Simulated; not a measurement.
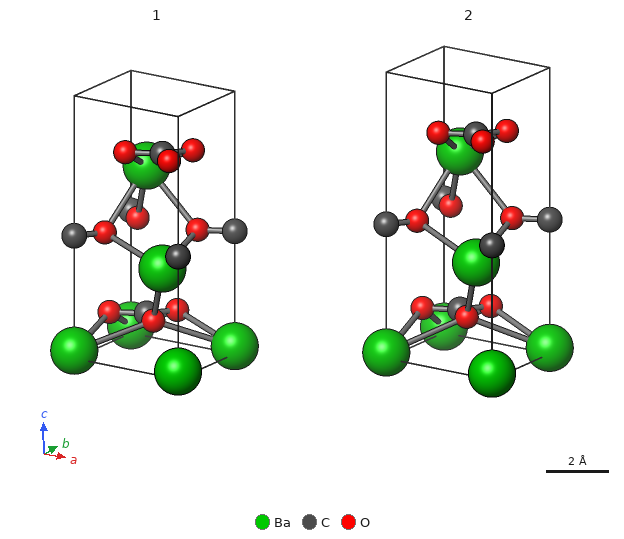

Two geometries of crystalline BaCO$_{3}$ (built on the database structure type), drawn at one scale. One is the start of a relaxation, the other its converged end. A ball-and-stick model of the conventional cell (3 times the calculation's cell), seen slightly off an axis. Lengths and directions refer to the drawn axes.

Level of theory: DFT, LDA, plane waves, PAW. (plane-wave cutoff 420 eV; k-point mesh 6 × 6 × 6; occupations fermi dirac; smearing width 0.02 eV; no spin polarisation; cell and atoms relaxed; force threshold 0.005 eV/Å)

Q: Which of the two is the end point?

A: Structure 1 is the relaxed one. The atom that moves furthest relative to the cell is the Ba atom (0.074 Å along +c). By element the largest moves are Ba 0.074 Å, O 0.022 Å, C 0.015 Å. The volume changes by −11.5 %, with a = b 5.369 → 5.271 Å (−1.8 %), c 9.400 → 8.625 Å (−8.2 %). Among the contacts that change: Ba–O 2.894 → 2.786 Å, Ba–O 2.753 → 2.667 Å, C–O 1.298 → 1.284 Å. Among the angles between lasting bonds that change: Ba–O–Ba 136.1° → 142.2°, Ba–O–Ba 102.6° → 100.3°. The space group stays R3m (No. 160). The energy falls by 0.151 eV per cell of the calculation in 11 accepted moves (17 points after the start). Largest force component: 0.6 eV/Å at the start, 0.00075 eV/Å at the end. The pressure goes from −6.65 to 0.00 GPa. The line search rejected the trial steps at points 3, 6 of the run, counted from 0. At 4 points the geometry stayed and the basis and grid were re-selected for the new cell (energy shift of 21.1 meV per cell of the calculation at most each time).

The LDA relaxation behind this (5 atoms in its input) needed 25 s of wall time on 4 threads of Arm Neoverse V1, with a peak memory of 0.42 GiB. Command: `dft run input.yaml --threads 4 --pin off --max-ram 5529MiB --backend cpu --events-out ev --progress --plain --runs-dir out`. The host was shared with other jobs. The program was a development build.
